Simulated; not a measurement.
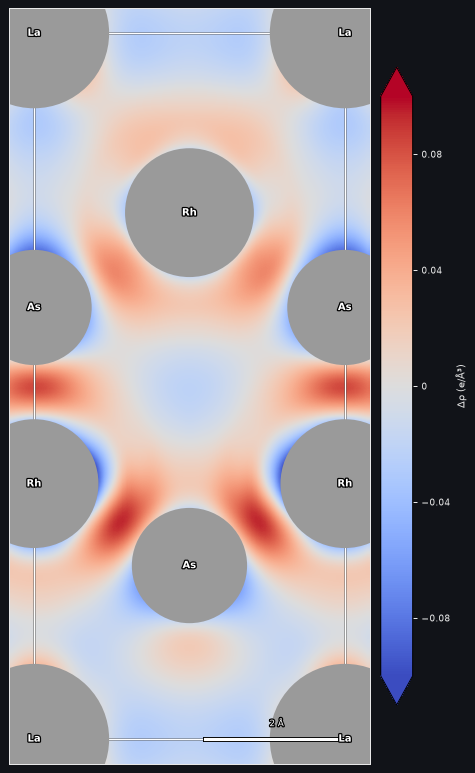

Figure 1: LaAs$_{2}$Rh$_{2}$. Bonding charge density, ρ(crystal) − Σ ρ(neutral atoms): a map on the (100) plane of the conventional cell, with grey discs over the atomic cores. Cores are masked to 1.0 Å (La), 0.8 Å (As) and 0.9 Å (Rh).

Space group P4/nmm; spin-polarised. The cell comes from a database of computed structures, not from a measurement.

The calculation used DFT PBE, scalar-relativistic, plane waves, PAW.

The plotted fields are those of the smooth pseudo-waves, so they aren't physical inside the PAW spheres.

Input

```
crystal:
  lattice:
    - [4.34679895, 0.0, 0.0]
    - [0.0, 4.34679895, 0.0]
    - [0.0, 0.0, 9.86893116]
  atoms:
    - { symbol: La, position: [0.0, 0.5, 0.25426971] }
    - { symbol: La, position: [0.5, 0.0, 0.74573029] }
    - { symbol: As, position: [0.0, 0.0, 0.5] }
    - { symbol: As, position: [0.5, 0.5, 0.5] }
    - { symbol: As, position: [0.0, 0.5, 0.86565754] }
    - { symbol: As, position: [0.5, 0.0, 0.13434246] }
    - { symbol: Rh, position: [0.0, 0.0, 0.0], spin: 1.0 }
    - { symbol: Rh, position: [0.5, 0.5, 0.0], spin: 1.0 }
    - { symbol: Rh, position: [0.0, 0.5, 0.6160607] }
    - { symbol: Rh, position: [0.5, 0.0, 0.3839393] }
magnetization:
  spin_polarized: true
basis:
  ecutwfc: 500
  fft_grid_basis: typed
kpoints:
  mp_grid: { grid: [8, 8, 4] }
hamiltonian:
  xc: pbe
  pseudopotentials: { kind: paw }
scf:
  occupations: { method: gaussian, width: 0.05 }
output:
  forces: true
  stress: true
  eigenvalues: true
  bader: true
  write_density: true
  volumetric_format: npy
  populations: true
  elf: true
```

Launched as:

```sh
dft run input.yaml --threads 2 --pin off --max-ram 4096MiB --backend cpu --events-out ev --progress --plain --runs-dir out
```

The picture shows the conventional cell (a = 4.35 Å, b = 4.35 Å, c = 9.87 Å, α = 90.00°, β = 90.00°, γ = 90.00°).

> Describe the bonding charge.

As–Rh (2.46 Å): Δρ is +0.09 e/Å³ at the midpoint, where it peaks: a build-up of bond charge.
Rh–Rh (3.07 Å): Δρ is +0.02 e/Å³ at the midpoint (this contact isn't in the plane drawn).
As–La (3.26 Å): Δρ is −0.013 e/Å³ at the midpoint, so little or no bond charge builds up halfway.
La–Rh (3.32 Å): Δρ is +0.014 e/Å³ at the midpoint.
Over the whole cell, outside the masked cores, the largest gain, 0.09 e/Å³, lies 1.1 Å from an arsenic nucleus and 1.4 Å from a rhodium one, and the largest loss lies at the edge of the masked cores of As and Rh.
The rearranged charge, half the integral of |Δρ|, is about 0.20 e an atom.
Bader charges: La +1.50, As −0.33 to −0.18 and Rh −0.58 to −0.41 e.

> Does the calculation give a gap?

It is metallic at this level of theory.

The run took 4.9 min on 2 threads of Arm Neoverse N1, with other jobs on the host, peak memory 1.5 GiB.
